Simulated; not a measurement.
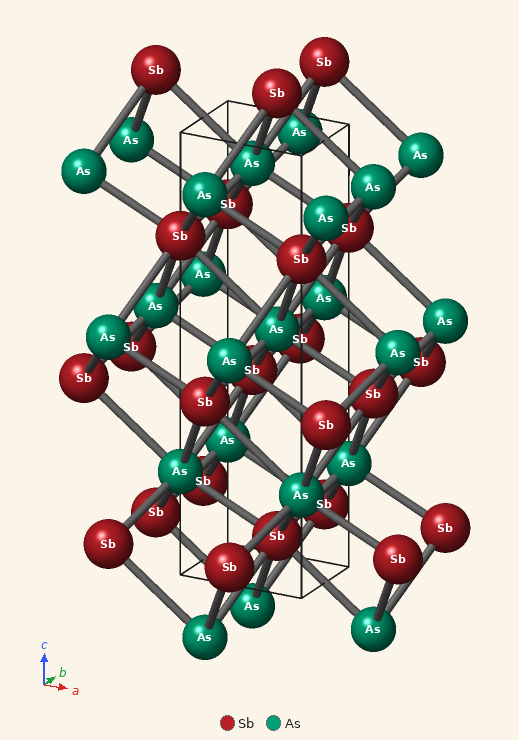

The image is a ball-and-stick drawing of a crystal, viewed slightly off an axis. Lines trace the edges of the conventional unit cell. Bonded atoms from the next cells complete the picture. Cell: a = 4.06 Å, b = 4.06 Å, c = 10.52 Å, α = 90.00°, β = 90.00°, γ = 120.00°.

The initial geometry was a structure listed in the Materials Project. Earlier steps of the study may have refined or changed the cell and positions. It was run through an electronic-structure code as a DFT input.

What can be read from this drawing?

Answer. The material is SbAs. The lattice is rhombohedral (trigonal R) and the space group R3m (No. 160). Content of the cell: 3 Sb, 3 As (Z = 3). Around each Sb lie six As in a distorted octahedral arrangement at about 2.7 to 3.1 Å. Each As atom has six Sb in a distorted octahedral arrangement at about 2.7 to 3.1 Å around it. The bonds build a three-dimensional framework.

Calculation details: DFT PBEsol, scalar-relativistic, plane waves, PAW; 420 eV cutoff, k-points about 0.16 Å⁻¹ apart, Gaussian smearing of 0.1 eV, no spin polarisation.

Does it come out as a metal, or with a gap?

Answer. A metal: bands cross the Fermi level.

Give the Bader charge of each element.

Answer. Sb +0.40 e; As -0.40 e.

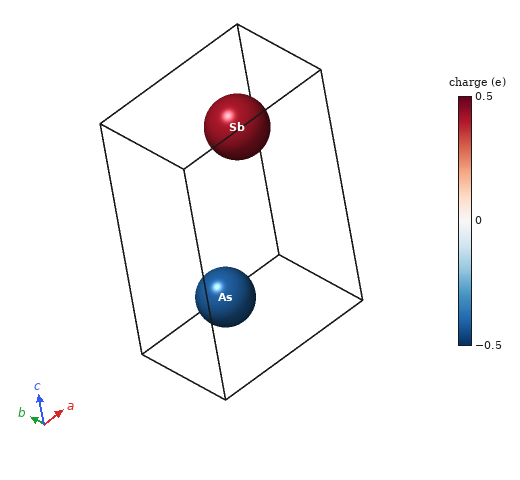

The atoms coloured by those charges. The run's cell of 2 atoms is drawn in a reduced setting, so axes and origin can differ from the first picture.

Do the forces and the stress vanish for this geometry?

Answer. Yes. All forces vanish to within 0.01 eV/Å. The pressure is 0.0 GPa, close to zero.

Run time: the PBEsol single point behind this (2 atoms in its input) needed 2.6 min (wall time) on one thread of Intel Xeon at 2.5 GHz (Skylake/Cascade Lake), with a peak memory of 0.64 GiB. The command was `dft run input.yaml --threads 1 --pin off --max-ram 2560MiB --backend cpu --events-out ev --progress --plain --runs-dir out`. The host was shared, and the program was a development build.
